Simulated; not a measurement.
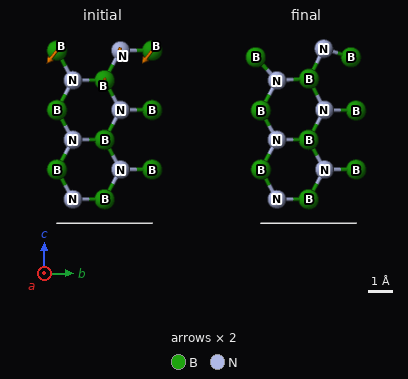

The structure of a slab of composition BN (cut from the R3m phase) before (left) and after (right) a constrained relaxation, at one scale. The orange arrows give the displacements, magnified 2 times.

Style: ball-and-stick. Shown: the 2 × 1 repeat of the cell, outlined in the plane, without the vacuum, along the a axis.

Case: clean slab, lower half held. The slab is the (1 1 0) face of BN. 6 atoms are held fixed.

These are results of DFT PBEsol, scalar-relativistic, plane waves, PAW, not measurements.

The input:
```yaml
crystal:
  lattice:
    - [3.7697979072, 0.0, 0.0]
    - [-1.6634819977, 4.0057209719, 0.0]
    - [0.0, 0.0, 23.2604866792]
  atoms:
    - { symbol: B, position: [0.0011289153, 0.5003763051, 0.3654265759] }
    - { symbol: "N", position: [0.0015720847, 0.1671906949, 0.3654265759] }
    - { symbol: B, position: [0.0011289153, 0.0003763051, 0.4192559455] }
    - { symbol: "N", position: [0.0015720847, 0.6671906949, 0.4192559455] }
    - { symbol: B, position: [0.0011289153, 0.5003763051, 0.4730853152] }
    - { symbol: "N", position: [0.0015720847, 0.1671906949, 0.4730853152] }
    - { symbol: B, position: [0.0011289153, 0.0003763051, 0.5269146848] }
    - { symbol: "N", position: [0.0015720847, 0.6671906949, 0.5269146848] }
    - { symbol: B, position: [0.0011289153, 0.5003763051, 0.5807440545] }
    - { symbol: "N", position: [0.0015720847, 0.1671906949, 0.5807440545] }
    - { symbol: B, position: [0.0011289153, 0.0003763051, 0.6345734241] }
    - { symbol: "N", position: [0.0015720847, 0.6671906949, 0.6345734241] }
basis:
  ecutwfc: 420
kpoints:
  mp_grid: { grid: [8, 7, 1] }
hamiltonian:
  xc: pbesol
scf:
  occupations: { method: gaussian, width: 0.05 }
output:
  forces: true
  eigenvalues: true
  write_density: true
  write_potential: true
  elf: true
  volumetric_format: npy
relax:
  adjacent_minimum: "off"
  f_tol: 0.03
  max_steps: 70
  constraints: [{ sites: [0, 1, 2, 3, 4, 5] }]
efield:
  axis: 3
  dipole_correction: true
  ramp_width: 0.04
```

Run as
```bash
dft run input.yaml --threads 1 --pin off --max-ram 2560MiB --backend cpu --events-out ev --progress --plain --runs-dir out
```

> Describe what moved and what it gained.

B11 moves most: 0.37 Å at 40° to the normal (−c side). By element the largest moves are B 0.37 Å, N 0.09 Å. The cell stays as it was. Near-neighbour distances that change, for instance: B9–B11 2.504 → 2.117 Å, B11–N12 1.446 → 1.301 Å, N10–B11 1.446 → 1.379 Å, N8–B9 1.446 → 1.486 Å. Among the angles between lasting bonds that change: N10–B11–N12 120.0° → 150.8°, B9–N12–B11 120.0° → 101.7°, B7–N10–B11 120.0° → 104.8°. The energy falls by 1.283 eV per cell of the calculation in 5 accepted moves (6 points after the start). Largest force component left free by the constraints: 5.9 eV/Å at the start, 0.015 eV/Å at the end. 1 step only repeated the SCF at the same geometry.

A run of the PBEsol relaxation behind this (12 atoms in its input) needed 2 min on one thread of Intel Xeon 6975P-C (Granite Rapids), with a peak memory of 0.68 GiB. The host was shared with other jobs. The program was a development build.
